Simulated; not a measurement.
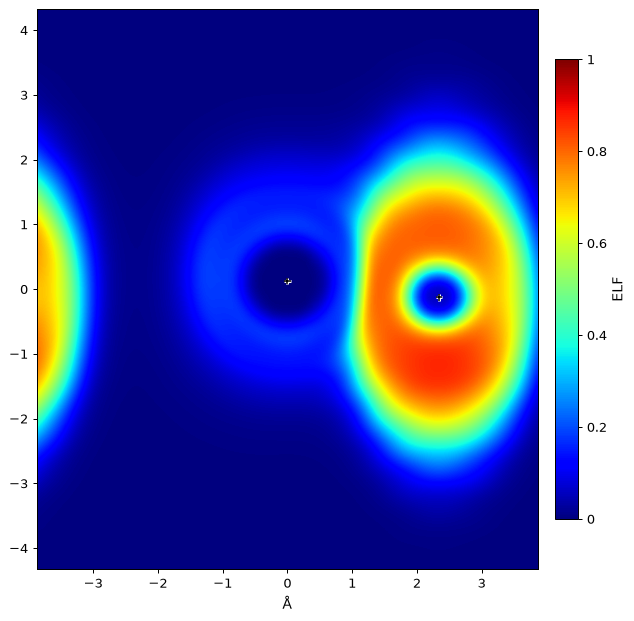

The electron localisation function on a plane through atoms (crosses mark nuclei in the plane).

The calculation used DFT PBE+D3(BJ), scalar-relativistic, plane waves, PAW.

Candidates:
A. ZnGa$_{4}$N$_{4}$ (slab), a = 6.41 Å, b = 6.41 Å, c = 17.00 Å, α = 90.00°, β = 90.00°, γ = 120.00°. A point of a scan over the structure, not its minimum; PAW files of the earlier set (soft_1).
B. TePt (slab), a = 3.94 Å, b = 3.94 Å, c = 25.57 Å, α = 90.00°, β = 90.00°, γ = 120.00°. A point of a scan over the structure, not its minimum; PAW files of the earlier set (soft_1).
C. ZnSe (slab), a = 4.07 Å, b = 4.07 Å, c = 18.01 Å, α = 90.00°, β = 90.00°, γ = 120.00°. PAW files of the earlier set (soft_1).

Question: Which system is this?

Answer: Candidate C: ZnSe on the (110) plane of the calculation cell, a cut from vacuum to vacuum, which holds Zn and Se. Zn–Se (2.36 Å): the ELF is about 0.60 at the midpoint.

Wall-clock times: PBE+D3(BJ) single point (2 runs, 2 to 9 atoms), 5.9 s to 1.9 min each; PBE+D3(BJ) relaxation (8 atoms), 5.2 min. They ran on one thread of various Arm Neoverse processors. Each time covers all that its run computed. The hosts were shared with other jobs. The program was a development build.
